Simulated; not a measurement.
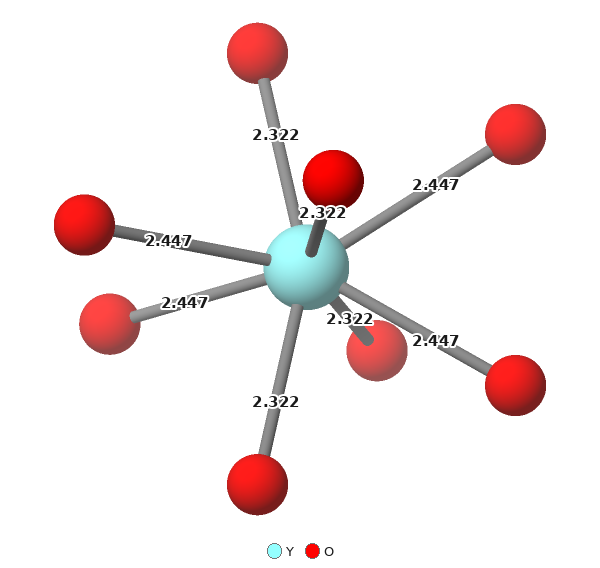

The surroundings of site Y1 (at 0.000, 0.000, 0.000) in YVO$_{4}$ (I4_1/amd, No. 141), with bond lengths in Å.

Source of the atomic positions: the geometry relaxed with the program, DFT, PBE, plane waves, PAW.

```yaml
crystal:
  lattice:
    - [7.18952, 0.00000, 0.00000]
    - [0.00000, 7.18952, 0.00000]
    - [0.00000, 0.00000, 6.31233]
  atoms:
    - { symbol: Y, position: [0.00000, 0.00000, 0.00000] }
    - { symbol: Y, position: [0.00000, 0.50000, 0.25000] }
    - { symbol: V, position: [0.00000, 0.00000, 0.50000] }
    - { symbol: V, position: [0.50000, 0.00000, 0.25000] }
    - { symbol: O, position: [0.00000, 0.18398, 0.32611] }
    - { symbol: O, position: [0.31602, 0.00000, 0.07611] }
    - { symbol: O, position: [0.50000, 0.31602, 0.82611] }
    - { symbol: O, position: [0.68398, 0.00000, 0.07611] }
    - { symbol: O, position: [0.50000, 0.81602, 0.42389] }
    - { symbol: O, position: [0.31602, 0.50000, 0.17389] }
    - { symbol: O, position: [0.50000, 0.18398, 0.42389] }
    - { symbol: O, position: [0.18398, 0.00000, 0.67389] }
    - { symbol: Y, position: [0.50000, 0.50000, 0.50000] }
    - { symbol: Y, position: [0.50000, 0.00000, 0.75000] }
    - { symbol: V, position: [0.50000, 0.50000, 0.00000] }
    - { symbol: V, position: [0.00000, 0.50000, 0.75000] }
    - { symbol: O, position: [0.50000, 0.68398, 0.82611] }
    - { symbol: O, position: [0.81602, 0.50000, 0.57611] }
    - { symbol: O, position: [0.00000, 0.81602, 0.32611] }
    - { symbol: O, position: [0.18398, 0.50000, 0.57611] }
    - { symbol: O, position: [0.00000, 0.31602, 0.92389] }
    - { symbol: O, position: [0.81602, 0.00000, 0.67389] }
    - { symbol: O, position: [0.00000, 0.68398, 0.92389] }
    - { symbol: O, position: [0.68398, 0.50000, 0.17389] }
```

Bond valence s = exp((R0 − d)/b), R0 fitted to published crystal structures with b = 0.37 Å; R0 in Å: Y3+–O 2.001.

Q: Calculate the bond-valence sum of Y1 from the bonds drawn.

A: 4 × 0.420 + 4 × 0.300 = 2.88 v.u., against a formal valence of 3: underbonded (bonds long for this ion) by 0.12.

Further R0 (Å): V5+–O 1.789.

Q: And over the whole structure?

A:
```csv
site,"x, y, z",formal valence,bond-valence sum,difference
Y1,"0.000, 0.000, 0.000",+3,2.90,-0.10
V1,"0.000, 0.000, 0.500",+5,4.91,-0.09
O1,"0.000, 0.184, 0.326",−2,1.95,-0.05
```

These sums include all anions within 5 Å. The global instability index (root mean square of the differences over all atoms) is 0.07 v.u.: little strain. Cells relaxed with PBE tend to have slightly long bonds, which would lower such sums; a cell held at other lengths needn't follow.

Time and hardware: the PBE relaxation behind this (12 atoms in its input) took 42 s (wall time) on 4 threads of Arm Neoverse V1, with a peak memory of 0.69 GiB. The command was `dft run input.yaml --threads 4 --pin off --max-ram 7372MiB --backend cpu --events-out ev --progress --plain --runs-dir out`. The host was shared, and the program was a development build.
